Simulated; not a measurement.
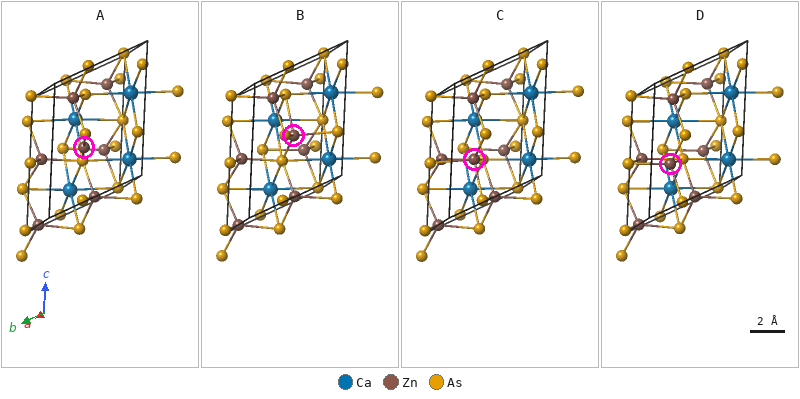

4 geometries from a converged minimum-energy path of a defect cell of composition Ca4Zn7As8 with a Zn vacancy (19 atoms in the cell), shuffled. The picture is a ball-and-stick view of the simulation cell (origin moved), seen from a free direction. The moving atom is ringed, with any periodic copies. Bonds to atoms that aren't drawn are left out.

The calculation used DFT PBEsol, scalar-relativistic, plane waves, PAW. Settings: plane-wave cutoff 420 eV; k-point mesh 4 × 4 × 4; Gaussian smearing 0.05 eV; 5 movable images; climbing image from the first iteration; force threshold 0.05 eV/Å; iteration limit 60.

> Which frame is the top of the path?

A. In order along the path, whose images run from 0 to 6: B (image 1, +0.15 eV), A (image 3, +0.68 eV), C (image 5, +0.15 eV), D (image 6, 0.00 eV). It is a vacancy jump: a nearby atom moves into the empty site and leaves its own site empty. A Zn atom travels furthest, 2.79 Å from end to end, along [0 3 −2], on a straight line. At the highest image its nearest neighbour (As) is 2.29 Å away, against 2.45 Å at the start, and the surrounding atoms stand up to 0.26 Å off the mean of their end positions.

Limits of the set-up: the periodic images lie only 8.0 Å apart, so the values are limited by the cell's size.

The run took 8.1 min on 4 threads of AMD EPYC 9R45 96-Core Processor (Zen 5) (shared host), peak memory 6.7 GiB.
